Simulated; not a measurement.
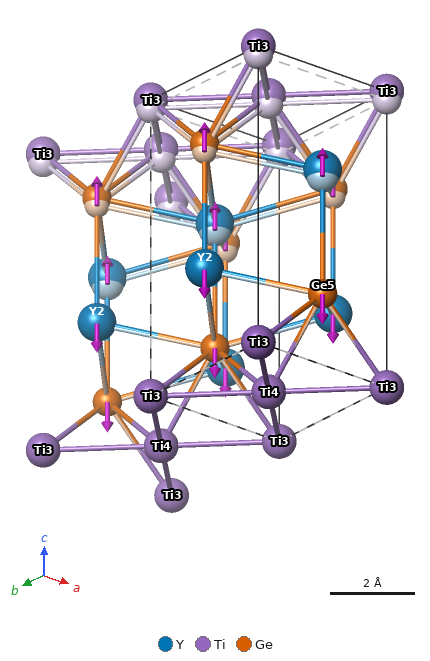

Crystalline YTiGe (set up in P4/nmm), drawn pale, and a changed version of it, drawn solid. The purple arrows show how the atoms are displaced (without the part that the change of the cell carries along), magnified 30 times. A ball-and-stick model of the cell of the calculation, repeated 1 × 2 × 1 with one cell outlined, seen from a free direction.

Level of theory: DFT PBEsol, scalar-relativistic, plane waves, PAW. (plane-wave cutoff 420 eV; k-point mesh 10 × 10 × 6; occupations gaussian; smearing width 0.1 eV; no spin polarisation)

### Describe the change and its computed effect.

Strain along c alone, +3.0 %, is applied. The other axes are held and the atoms relaxed. The energy rises by 8.4 meV per atom. The pressure goes from 0.0 to −2.4 GPa. The principal stresses (compression positive) are −4.3 GPa along c and −1.4 GPa across it. Both are metals. Cell: a = b unchanged at 4.011 Å, c 7.590 → 7.818 Å (+3.0 %). Volume +3.0 %. The largest moves relative to the cell, 0.026 Å, are those of Ge atoms. By element the largest moves are Ge 0.026 Å, Y 0.025 Å. Ti stays in place. Among the bonded contacts that change: Ge–Y 3.139 → 3.284 Å, Ge–Ti 2.725 → 2.744 Å, Ge–Y 2.937 → 2.943 Å. The space group stays P4/nmm (No. 129).

Wall times with 6 atoms in the input, where recorded: PBEsol single point, 31 s on one thread of Arm Neoverse V2; PBEsol relaxation, 2.2 min on one thread of Arm Neoverse V1. The times give a sense of scale, and aren't a controlled comparison. The hosts were shared with other jobs. The program was a development build.
